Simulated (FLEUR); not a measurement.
System: LuN (space group Fm-3m).

Method: all-electron LAPW DFT, no spin polarisation; energies at scaled volumes of the given cell, shape and fractions fixed, counted from the fit's minimum, third-order Birch-Murnaghan fit (FLEUR MaX-R8.1 (later development tree)). All runs: no spin polarisation.

```tsv
setting	value
k mesh	10×10×10
occupations	Fermi–Dirac
smearing width	0.05 eV
potentials	all electron
```

Describe the result: the energy against volume, with one curve for each functional. The cases: PBEsol; PBE.

The fitted equilibrium volumes, smallest first, are PBEsol 12.991, PBE 13.500 Å³/atom. The fitted bulk moduli, smallest first, are PBE 170.0, PBEsol 182.7 GPa.

PBEsol:
```tsv
volume (Å³/atom)	energy (meV/atom)
12.72	3.33
12.99	-0.04
13.26	3.15
13.53	12.05
13.80	26.17
14.07	45.12
14.34	68.30
```

PBE:
```tsv
volume (Å³/atom)	energy (meV/atom)
12.72	26.33
12.99	10.78
13.26	2.33
13.53	0.06
13.80	3.45
14.07	12.08
14.34	25.36
```

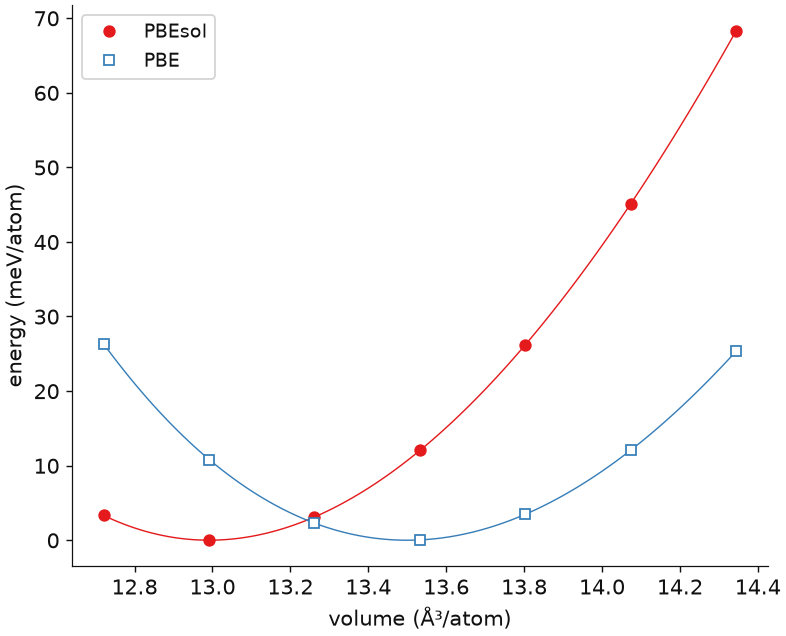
